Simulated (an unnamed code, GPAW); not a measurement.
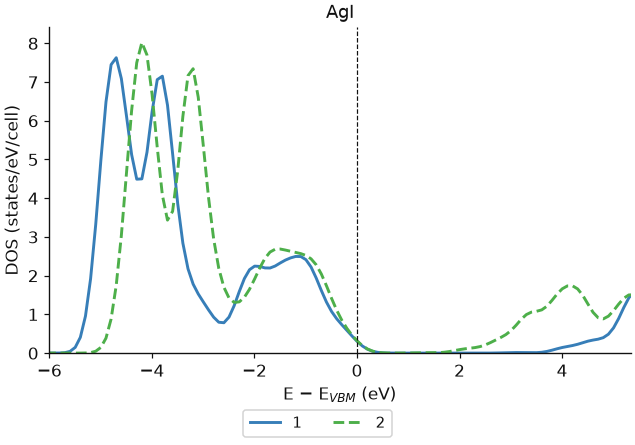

Total densities of states of zincblende AgI, space group F-43m, 2 atoms in the primitive cell (cubic a = 6.473 Å), by two methods on the same cell. The DOS curves are built from the levels of the k mesh with Gaussians 0.55 eV wide, which also blur the band edges; ripples of that width can come from the mesh. Each is counted from its own valence-band top.

> Which curve is which? The methods: PBE0 (unnamed code), PBEsol+U (1 eV) (GPAW).

1 is PBE0 (unnamed code); 2 is PBEsol+U (1 eV) (GPAW). PBE0 (unnamed code) gives a gap of 3.15 eV and PBEsol+U (1 eV) (GPAW) gives a gap of 1.34 eV.

Settings. PBE0 (unnamed code): unnamed-code PAW, no spin polarisation, no spin-orbit coupling, 6×6×6 k mesh, 420 eV cutoff, Fermi-Dirac smearing of 0.05 eV (unnamed code). PBEsol+U (1 eV) (GPAW): Ag d U = 1 eV, PAW data sets generated in the run's folder for this functional, no spin polarisation, no spin-orbit coupling, 7×7×7 k mesh, 600 eV cutoff, Fermi-Dirac smearing of 0.05 eV (GPAW).

Gaps are the smallest over all k points computed. The two runs differ in program as well. Spin-orbit coupling is left out, which matters for I. PBE0 (unnamed code): the PAW data sets were made with another functional.

Wall times with 2 atoms in the input: PBE0 band structure in the unnamed code, 66 s on one NVIDIA H100 GPU, with 2 threads of AMD EPYC 7R13 (Zen 3). The hosts were shared, and the unnamed code was a development build.
